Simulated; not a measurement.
**Ti$_{2}$O: density, localisation and related maps**

The calculation's input:

```
crystal:
  lattice:
    - [2.983305341, 0.0, 0.0]
    - [-1.4916526705, 2.5836182125, 0.0]
    - [0.0, 0.0, 4.7875166969]
  atoms:
    - { symbol: Ti, position: [0.6666666667, 0.3333333333, 0.2651026757] }
    - { symbol: Ti, position: [0.3333333333, 0.6666666667, 0.7348973243] }
    - { symbol: O, position: [0.0, 0.0, 0.0] }
basis:
  ecutwfc: 420
kpoints:
  mp_grid: { grid: [18, 18, 10] }
hamiltonian:
  xc: pbe
scf:
  occupations: { method: gaussian, width: 0.1 }
output:
  forces: true
  stress: true
  eigenvalues: true
  write_density: true
  write_potential: true
  elf: true
  volumetric_format: npy
relax:
  adjacent_minimum: "off"
  f_tol: 0.01
  max_steps: 80
  cell: { stress_tol: 0.05 }
```

Launched as:

```sh
dft run input.yaml --threads 1 --pin off --max-ram 2560MiB --backend cpu --events-out ev --progress --plain --runs-dir out
```

Below, planes, directions and counts refer to the conventional cell (a = 2.98 Å, b = 2.98 Å, c = 4.81 Å, α = 90.00°, β = 90.00°, γ = 120.00°).

The fields are those of the run's last geometry, not of the input's.

Space group P-3m1; a structure taken from a database or generated by program, which may or may not match a known phase; computed without spin polarisation.

Computed with an electronic-structure code, DFT PBE, scalar-relativistic, plane waves, PAW.

The density is the valence pseudo-density of a PAW calculation; it isn't the true density close to the nuclei.

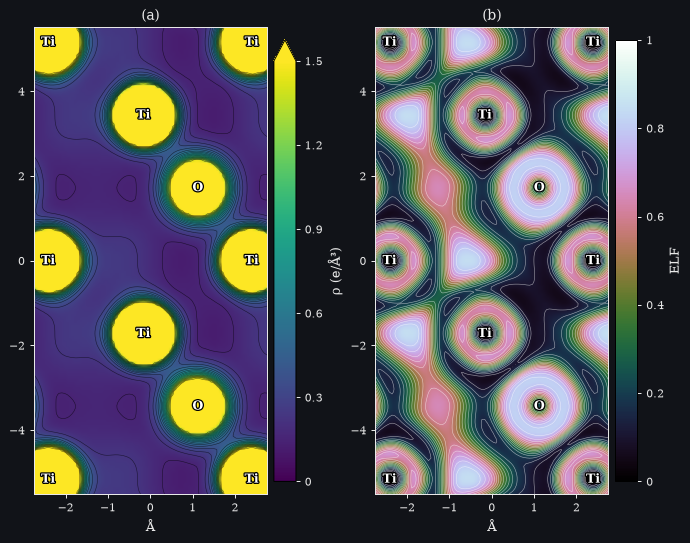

Figure 1. (a) valence electron density; (b) electron localisation function on the (110) plane of the conventional cell.

**Describe what can be read from this map.**

Atoms in the plane: Ti and O. Ti–O (2.14 Å): ρ is about 0.42 e/Å³ halfway; the ELF peaks at about 0.80 in the valence shell of O, 0.6 Å from its nucleus, and is about 0.10 at the midpoint; no shared electron pair shows on this line. Ti–Ti (2.83 Å): ρ at the midpoint is about 0.23 e/Å³; the ELF is about 0.30 at the midpoint (no shared electron pair shows on this line). Between the atoms the lowest density in this plane is 0.12 e/Å³. The ELF has a maximum of about 0.85 in the space between the atoms, 1.8 Å from four Ti atoms, on no atom or two-centre bond. The features right at Ti lie inside the PAW spheres, where the map follows smoothed inner orbitals and isn't to be read closely.

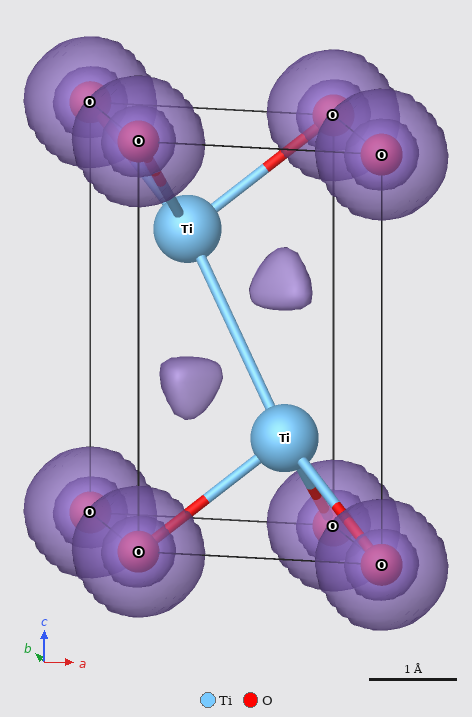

Figure 2. Isosurface of the ELF at 0.75 (purple), seen slightly off an axis. Core shells and regions of very low density are left out. Sticks mark near contacts.

**Identify the bonds, lone pairs and shells in this picture.**

The surface consists of one region wrapped around O (its valence shell) and two pockets between the atoms, centred on no nucleus (multi-centre or interstitial), counted in one cell of 3 atoms. Regions shared between cells count once.

**Does the calculation give a band gap?**

It has no gap at the Fermi level in this calculation; for some compounds with open d or f shells that is a failure of the functional, or of the magnetic order tried, and not a property.

Cost: the PBE cell relaxation behind this (3 atoms in its input) took 84 s (wall time) on one thread of AMD EPYC 7R43 (Zen 3), with a peak memory of 0.55 GiB. The host was shared, and the program was a development build.
